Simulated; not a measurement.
Consider this structure.

```
B N
1.0
     2.56305    0.00000    0.00000
     0.00000    3.62470    0.00000
    -0.42717    0.00000   10.25219
B N
8 8
Direct
  0.69792 0.00000 0.18750
  0.21875 0.50000 0.31250
  0.73958 0.00000 0.43750
  0.26042 0.50000 0.56250
  0.78125 0.00000 0.68750
  0.30208 0.50000 0.81250
  0.82292 0.00000 0.93750
  0.17708 0.50000 0.06250
  0.71875 0.75000 0.31250
  0.23958 0.25000 0.43750
  0.76042 0.75000 0.56250
  0.28125 0.25000 0.68750
  0.80208 0.75000 0.81250
  0.32292 0.25000 0.93750
  0.67708 0.75000 0.06250
  0.19792 0.25000 0.18750
```

Work out the structure from the coordinates.

Chemical formula BN. Space group P2_1 (No. 4), lattice primitive monoclinic. In the cell are 8 B, 8 N, which makes 8 formula units. The polyhedra are BN4 tetrahedra; they share corners. Each B atom is coordinated by four N in a distorted tetrahedral arrangement at 1.57 to 1.63 Å. N is linked to four B in a distorted tetrahedral arrangement at 1.57 to 1.63 Å. The bonds build a three-dimensional framework.

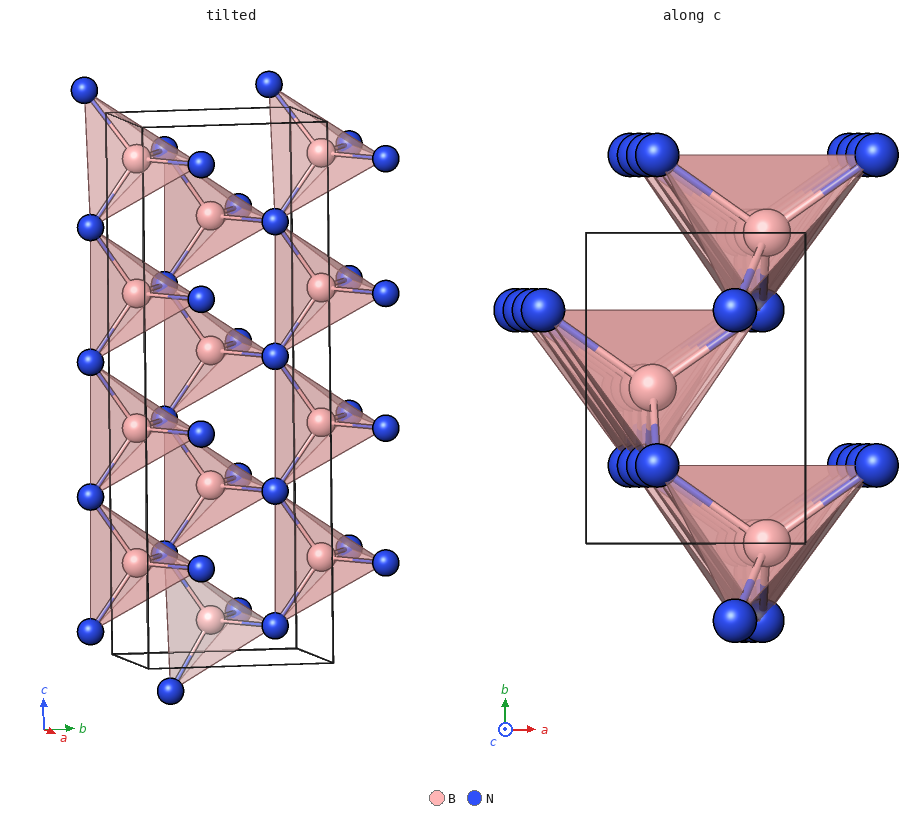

Polyhedral drawing of the structure, looking slightly off an axis and along the c axis. Lines trace the edges of the conventional unit cell. Some atoms of the next cells are drawn as well. Colours: boron pink, nitrogen blue.

It goes back to a structure listed in the Materials Project. The cell was then strained or its atoms displaced on purpose. The program was used for an electronic-structure calculation on it.

At this level of theory the run's own cell isn't at rest (force components up to 2.7 eV/Å), so its distances can differ from those at equilibrium, the more so the softer the solid.

Timing: the PBE single point behind this (16 atoms in its input) took 6.6 s on 2 threads of Intel Xeon Platinum 8488C (Sapphire Rapids), with a peak memory of 0.48 GiB. Command: `dft run input.yaml --threads 2 --pin off --max-ram 5120MiB --backend cpu --events-out ev --progress --plain --runs-dir out`. The host was shared, and the program was a development build.
